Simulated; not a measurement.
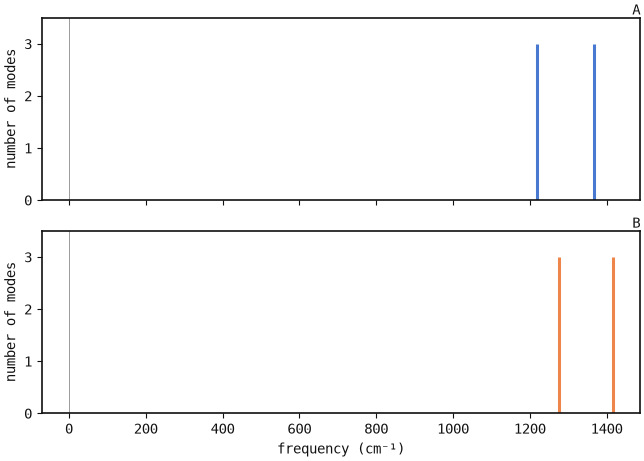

The figure compares two calculations of the zone-centre optical phonon frequencies (the three acoustic modes are left out). The first is for TiH₂, space group Fm-3m (No. 225).

Cell as given: a = 3.052 Å, b = 3.052 Å, c = 3.052 Å, α = 120.00°, β = 120.00°, γ = 90.00°; 3 atoms.

Method: harmonic phonon frequencies at the zone centre with atoms at rest in the given cell, without the long-range term of polar modes, the three translations left out, imaginary frequencies are negative; plane waves with PAW datasets, Γ-centred k mesh. Level: LDA, no spin polarisation.

wave cutoff 420 eV; k mesh 18×18×18; occupations Fermi–Dirac; smearing width 0.15 eV; volume relative to the relaxed cell 0.98; phonon method linear response.

In the second, the cell is compressed by 3.6 % in volume, to 6.46 Å³/atom. The second calculation uses k mesh 20×20×20.

> Which of A and B is the second calculation, and what did the change do?

B. The highest mode rises from 1366.3 to 1416.6 cm⁻¹ (+3.7 %) and the lowest optical mode rises from 1217.7 to 1275.1 cm⁻¹ (+4.7 %). The shift of the highest mode amounts to a Grüneisen parameter of 1.00.

For both, limits of the calculation: metal sensitive to the k mesh.

Time and hardware: of two timed runs behind this (LDA phonon), the shorter took 73 s of wall time and the longer 93 s, on one thread of Arm Neoverse V2. Launch command: `dft run input.yaml --threads 1 --pin off --max-ram 3072MiB --backend cpu --events-out ev --progress --plain --runs-dir out`. The hosts were shared, and the program was a development build.
